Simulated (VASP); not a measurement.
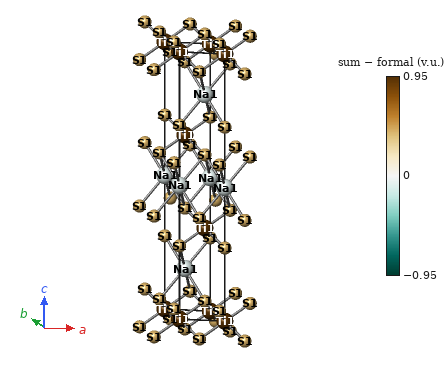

Atoms of NaTiS2 (R-3m) coloured by their computed bond-valence sum less the size of their formal valence (view slightly off an axis).

Bond valence s = exp((R0 − d)/b), R0 fitted to published crystal structures with b = 0.37 Å; R0 in Å: Ti3+–S 2.187; Na+–S 2.286.

Origin of the cell: an entry of the Crystallography Open Database, as set up for an electronic-structure calculation.

```
Ti S Na
1.0
     3.46900    0.00000    0.00000
    -1.73450    3.00424    0.00000
     0.00000    0.00000   20.58000
Ti S Na
3 6 3
Direct
  0.00000 0.00000 0.00000
  0.66667 0.33333 0.33333
  0.33333 0.66667 0.66667
  0.66667 0.33333 0.05933
  0.00000 0.00000 0.27400
  0.33333 0.66667 0.39267
  0.66667 0.33333 0.60733
  0.00000 0.00000 0.72600
  0.33333 0.66667 0.94067
  0.33333 0.66667 0.16667
  0.00000 0.00000 0.50000
  0.66667 0.33333 0.83333
```

Site labels: Ti1 at 0.000, 0.000, 0.000; S1 at 0.667, 0.333, 0.059; Na1 at 0.333, 0.667, 0.167.

### Which site departs most from its formal valence?

Ti1, whose sum is 3.93 against 3: it is overbonded, its bonds being short for the ion.

### Give the sums of all sites.

```
site              x, y, z  formal valence  bond-valence sum  difference
 Ti1  0.000, 0.000, 0.000              +3              3.93        0.93
  S1  0.667, 0.333, 0.059              −2              2.43        0.43
 Na1  0.333, 0.667, 0.167              +1              0.93       -0.07
```

### Is the structure strained by this measure?

The global instability index (root mean square of the differences over all atoms) is 0.56 v.u.: above 0.2, which by the usual rule of thumb marks a strained structure. The cell was not relaxed for this table, and a volume that is off by a few per cent shifts all sums together.

Timing: the PBE single point behind this (4 atoms in its input) needed 7.6 min on one MPI rank of Intel Xeon Platinum 8488C (Sapphire Rapids). The command was `mpirun -np 1 vasp_std > vasp.out`. The host was shared with other jobs, which can slow a run.
